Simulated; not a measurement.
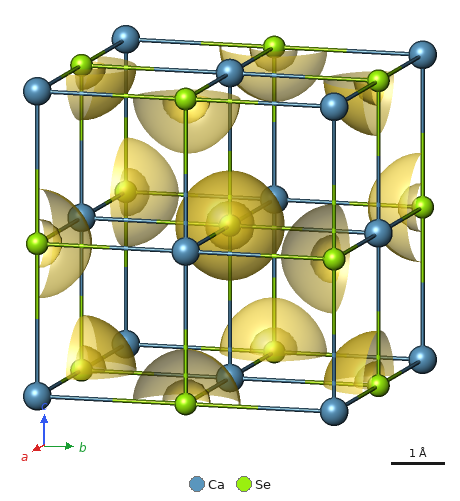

CaSe. Density of the Kohn–Sham states from −2.2 to −1.1 eV about the valence-band maximum (the middle third of the upper valence band), scaled to one electron a cell: yellow surface at 0.06 1/Å³, in the conventional cell seen slightly off an axis.

Space group Fm-3m.

Method: DFT PBE, scalar-relativistic, plane waves, PAW.

The plotted fields are those of the smooth pseudo-waves, so they aren't physical inside the PAW spheres.

Q: Describe these states.

A: Löwdin projections on the PAW files' atomic orbitals give Se 4p (over 95 %).
In space (atomic cells sized by Bader volumes) the density divides as Se about 90 % and Ca about 10 %.

Of two timed runs behind this (inputs of 2 atoms), the shorter took 0.68 s of wall time and the longer 6.2 s, on one thread of AMD EPYC 9R45 (Zen 5). The hosts were shared with other jobs. The program was a development build.
